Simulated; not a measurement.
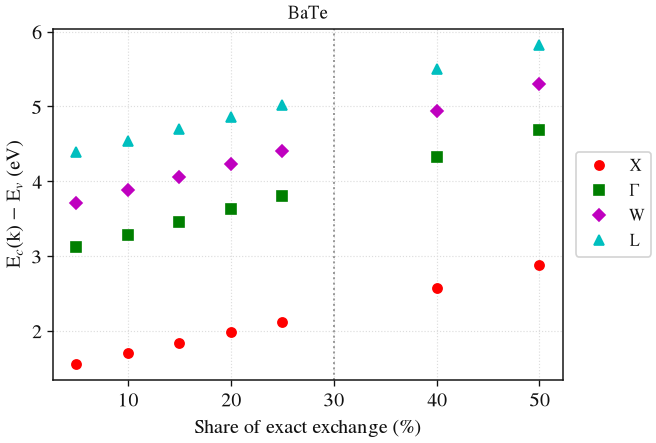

Lowest conduction level at each named k point, counted from the valence-band top at Γ. One run is left out (dotted line).

System: rocksalt BaTe, space group Fm-3m, 2 atoms in the primitive cell; cubic a = 6.820 Å. The share of short-range exact exchange is varied in a hybrid of HSE form (ω = 0.2 Å⁻¹). Computed with an electronic-structure code: built-in PAW, no spin polarisation, no spin-orbit coupling, 4×4×4 k mesh, 420 eV cutoff, Fermi-Dirac smearing of 0.05 eV.

| exact exchange | X (eV) | Γ (eV) | W (eV) | L (eV) |
| --- | --- | --- | --- | --- |
| 5 % | 1.56 | 3.12 | 3.71 | 4.38 |
| 10 % | 1.69 | 3.29 | 3.88 | 4.54 |
| 15 % | 1.83 | 3.45 | 4.05 | 4.70 |
| 20 % | 1.98 | 3.62 | 4.23 | 4.85 |
| 25 % | 2.12 | 3.80 | 4.40 | 5.01 |
| 40 % | 2.57 | 4.32 | 4.93 | 5.50 |
| 50 % | 2.87 | 4.68 | 5.29 | 5.83 |

> Estimate the values at 30 %.

Fits through the other points give 2.27 eV at X (a parabola), 3.98 eV at Γ (a straight line), 4.58 eV at W (a straight line) and 5.18 eV at L (a straight line). The run itself gives 2.27, 3.97, 4.58 and 5.17 eV, within 0.01 eV of the estimates.

> Which of these conduction levels is lowest, and does that change?

The lowest is the one at X, over the whole range, so among these points the gap stays indirect.

> How fast do the levels move with the share?

Straight lines have slopes of +0.29 at X, +0.35 at Γ, +0.35 at W and +0.32 at L (eV for each 10 % of exact exchange).

Spin-orbit coupling is left out, which matters for Ba and Te. The k mesh is thin for exact exchange. The PAW data sets were made with another functional. Shares of exact exchange of 40 % or more usually overstate gaps.

Timing: 8 timed runs behind this (inputs of 2 atoms) took 18 to 22 s of wall time each (median 21 s), on 2 threads of Intel Xeon 6975P-C (Granite Rapids). Launch command: `dft run input.yaml --threads 2 --pin off --max-ram 5632MiB --backend cpu --events-out ev --progress --plain --runs-dir out`. The hosts were shared, and the program was a development build.
